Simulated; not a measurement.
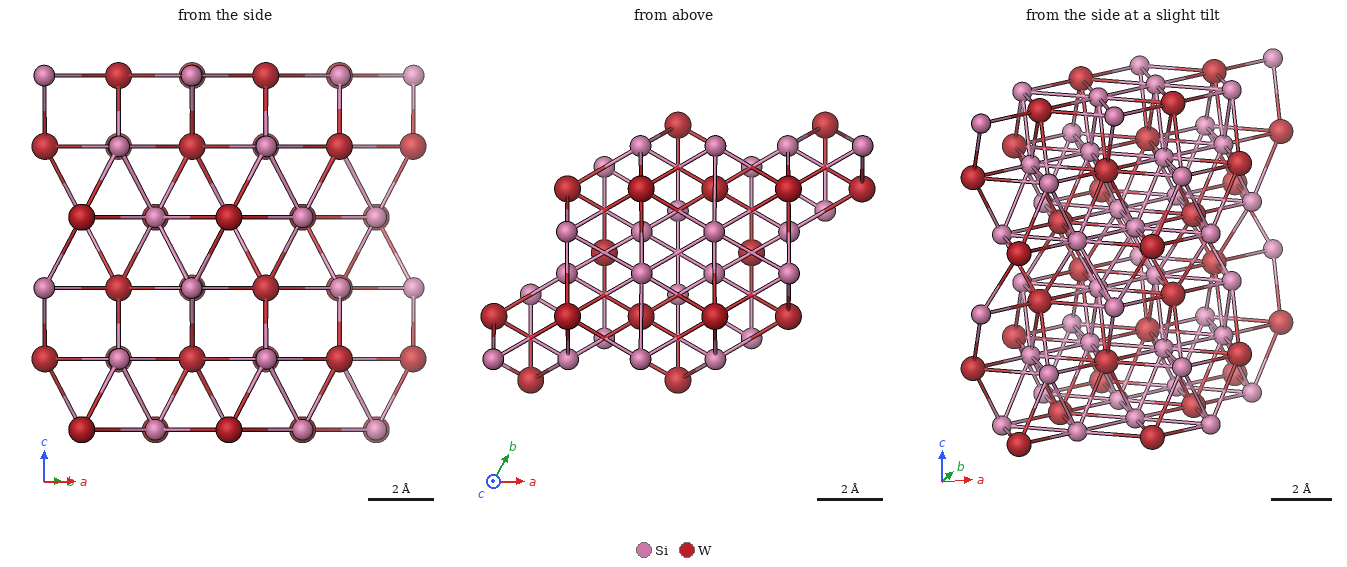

A ball-and-stick picture of a periodic slab, seen from the side, from above and from the side at a slight tilt. The surface normal points up in side views; the vacuum is left out. 2×2 cells are drawn in the plane, with atoms at the edges repeated.

The cell holds 12 Si, 6 W.

What do the upper and lower surfaces expose?

The top face ends in Si and W, the bottom face in Si and W. The two faces are alike.

What is the slab's thickness, atom centre to atom centre?

About 11 Å from the lowest to the highest atom.

How are the atomic planes stacked?

Six planes: Si2W / Si2W / Si2W / Si2W / Si2W / Si2W.

It goes back to a structure listed in the Materials Project. The crystal was then opened or pressed together across a cut. It went into a calculation with the program.

At this level of theory the run's own cell isn't at rest (forces up to 2.5 eV/Å), so its distances can differ from those at equilibrium, the more so the softer the solid.

Run time: the PBEsol single point behind this (18 atoms in its input) took 32 s of wall time on 2 threads of AMD EPYC 9R45 (Zen 5), with a peak memory of 1.5 GiB. The host was shared, and the program was a development build.
